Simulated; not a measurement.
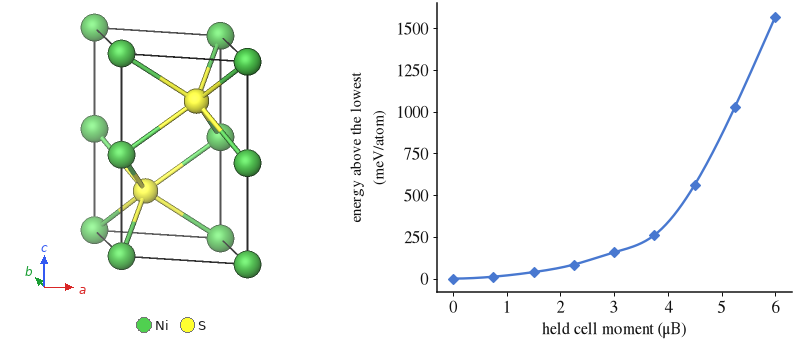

The plot gives the computed energy above the lowest against held cell moment for NiS, space group P6_3/mmc (No. 194). The conventional cell is drawn beside the plot.

The given structure:
```yaml
crystal:
  lattice:
    - [3.42500, 0.00000, 0.00000]
    - [-1.71250, 2.96614, 0.00000]
    - [0.00000, 0.00000, 5.34000]
  atoms:
    - { symbol: Ni, position: [0.00000, 0.00000, 0.00000] }
    - { symbol: Ni, position: [0.00000, 0.00000, 0.50000] }
    - { symbol: S, position: [0.33333, 0.66667, 0.25000] }
    - { symbol: S, position: [0.66667, 0.33333, 0.75000] }
```

Computed with an electronic-structure code: fixed-spin-moment curve at fixed atoms: the total collinear moment of the cell is held, energies count from the lowest point of the curve, pressure is positive in compression; plane-wave DFT of a periodic cell. Level: PBE, collinear spin.

cell charge 0 e; exact exchange fraction 0; potentials PAW default; wave cutoff 420 eV; k mesh 12x12x8; occupation rule Gaussian; occupation width 0.1 eV.

From this curve and the settings, what does the calculation give for the pressure and largest site moment at the same points?

The pressure rises from −1.8 GPa at held cell moment 0.00 μB to 17.4 GPa at 6.00 μB, and changes sign near 1.67 μB. The largest site moment rises from 0.000 μB at held cell moment 0.00 μB to 1.748 μB at 6.00 μB.

```tsv
held cell moment (μB)	pressure (GPa)	largest site moment (μB)
0.00	-1.8	0.000
0.75	-1.3	0.282
1.50	-0.4	0.558
2.25	1.3	0.821
3.00	3.9	1.066
3.75	7.1	1.282
4.50	10.2	1.455
5.25	13.6	1.602
6.00	17.4	1.748
```

Keep in mind: one run started without moments.

Timing: 9 timed runs behind this (PBE single point; inputs of 4 atoms) took 4.7 to 11 s of wall time each (median 9.1 s), on one thread of Intel Xeon Platinum 8581C (Emerald Rapids). Launch command: `dft run input.yaml --threads 1 --pin off --max-ram 2560MiB --backend cpu --events-out ev --progress --plain --runs-dir out`. The hosts were shared, so the times are rough. The program was a development build.
